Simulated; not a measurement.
# Calculations on Ti

### Scan

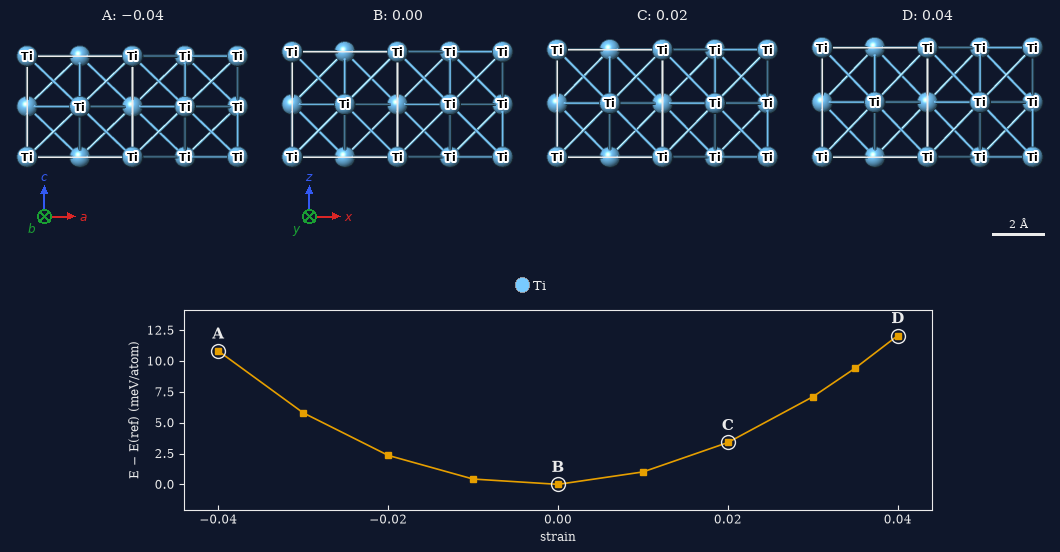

A scan of solid Ti (Fm-3m): the cell is strained along z alone, with the atoms kept at their fractional coordinates. x, y and z are the Cartesian axes of the input. The lettered frames are marked on the plot. Style: ball-and-stick. Shown: the conventional cell (4 times the calculation's cell), repeated 2 × 1 × 1 with one cell outlined, along the b axis. Lengths and directions refer to the drawn axes.

All numbers below come from DFT PBEsol, scalar-relativistic, plane waves, PAW. Set-up: plane-wave cutoff 420 eV; k-point mesh 20 × 20 × 20; occupations gaussian; smearing width 0.15 eV; no spin polarisation. Energies (free energies at the smearing named) are counted from the cell as listed in its source, which wasn't relaxed.

Question: What does the scan show?

Answer: Of the computed points the lowest is at the strain 0.00, 0.0 meV/atom. The end points stand at 10.8 meV/atom (−0.04) and 12.1 meV/atom (0.04). The curvature at zero strain, (1/V) d²E/dε², is about 140 GPa; it is C₃₃ with clamped ions. The distortion takes the space group from Fm-3m to I4/mmm. At the strain −0.04 the cell of the drawing goes c 4.060 → 3.898 Å.

### Scan

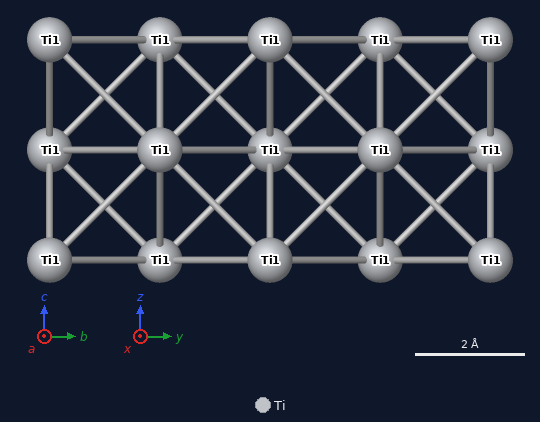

A scan of crystalline Ti (Fm-3m): the cell is strained along z alone, with the atoms kept at their fractional coordinates. x, y and z are the Cartesian axes of the input. The picture shows the reference cell. A ball-and-stick model of the conventional cell (4 times the calculation's cell), repeated 2 × 2 × 1 with one cell outlined, seen along the a axis. Lengths and directions refer to the drawn axes.

Level of theory: DFT PBEsol, scalar-relativistic, plane waves, PAW. Settings: plane-wave cutoff 420 eV; k-point mesh 26 × 26 × 26; occupations gaussian; smearing width 0.15 eV; no spin polarisation. Energies (free energies at the smearing named) are counted from the relaxed crystal.

```
Ti
1.0
     0.00000    2.02792    2.02792
     2.02792    0.00000    2.02792
     2.02792    2.02792    0.00000
Ti
1
Direct
  0.00000 0.00000 0.00000
```

### What energies does the calculation give (the strain: −0.0200, −0.0150, −0.0100, −0.0050, 0.0000, 0.0050, 0.0100, 0.0150, 0.0175, 0.0200)?

| strain | energy change (meV/atom) |
| --- | --- |
| −0.0200 | 3.09 |
| −0.0150 | 1.76 |
| −0.0100 | 0.80 |
| −0.0050 | 0.22 |
| 0.0000 | 0.00 |
| 0.0050 | 0.14 |
| 0.0100 | 0.64 |
| 0.0150 | 1.48 |
| 0.0175 | 2.02 |
| 0.0200 | 2.65 |

The lowest computed point lies at the strain 0.00 (0.00 meV/atom). The end points stand at 3.09 meV/atom (−0.02) and 2.65 meV/atom (0.02). The curvature at zero strain, (1/V) d²E/dε², is about 140 GPa; it is C₃₃ with clamped ions. The distortion takes the space group from Fm-3m to I4/mmm. At the strain −0.02 the cell of the drawing goes c 4.056 → 3.975 Å.

The computed profile:

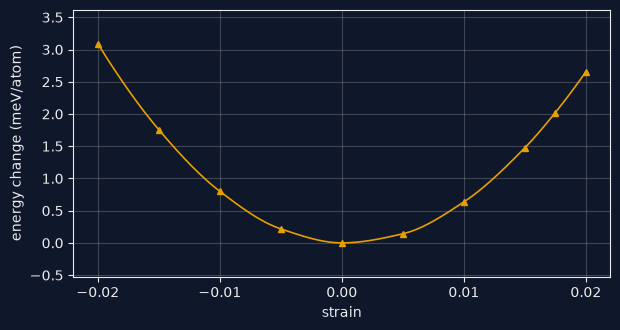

### Energy map

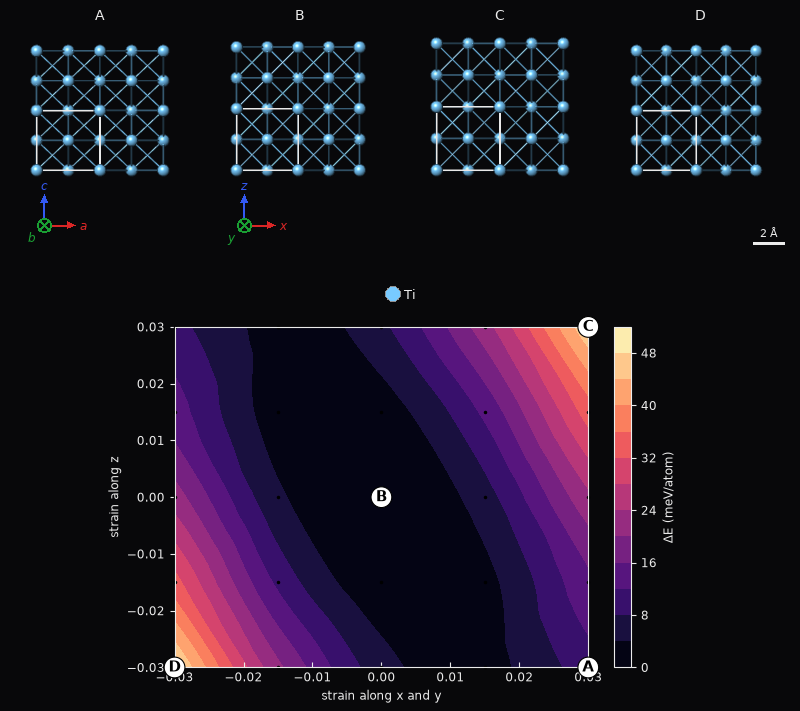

Energy scan for crystalline Ti (Fm-3m), in which the cell is strained equally along x and y and separately along z, with the atoms kept at their fractional coordinates. x, y and z are the Cartesian axes of the input. The map is interpolated between the computed points (dots). The lettered frames are marked on it. A ball-and-stick model of the conventional cell (4 times the calculation's cell), repeated 2 × 2 × 2 with one cell outlined, seen along the b axis. Lengths and directions refer to the drawn axes.

All numbers below come from DFT PBEsol, scalar-relativistic, plane waves, PAW. Settings: plane-wave cutoff 420 eV; k-point mesh 20 × 20 × 20; occupations gaussian; smearing width 0.15 eV; no spin polarisation. Energies (free energies at the smearing named) are counted from the cell as listed in its source, which wasn't relaxed.

> Where is the lowest point of the map, and what else does it tell?

In pairs of (strain along x and y; strain along z): the lowest computed point lies at (0.000, 0.000) (0.0 meV/atom), the highest at (−0.030, −0.030) (48.9 meV/atom). The valley is tilted: raising the in-plane strain is made harder by raising the strain along z. Over the ranges scanned the energy rises more along the first axis, the in-plane strain. The pressure runs from −8.9 GPa at (0.030, 0.030) to 11.8 GPa at (−0.030, −0.030). The frames lie at A (0.030, −0.030): 10.0 meV/atom, B (0.000, 0.000): 0.0 meV/atom, C (0.030, 0.030): 47.4 meV/atom, D (−0.030, −0.030): 48.9 meV/atom.

Time and hardware: 44 of the runs behind this (PBEsol single point) took 3.2 to 40 s of wall time each (median 14 s), on one thread of Arm Neoverse V1 or Intel Xeon at 2.5 GHz (Skylake/Cascade Lake). Launch command: `dft run input.yaml --threads 1 --pin off --max-ram 2560MiB --backend cpu --events-out ev --progress --plain --runs-dir out`. The hosts were shared, and the program was a development build.
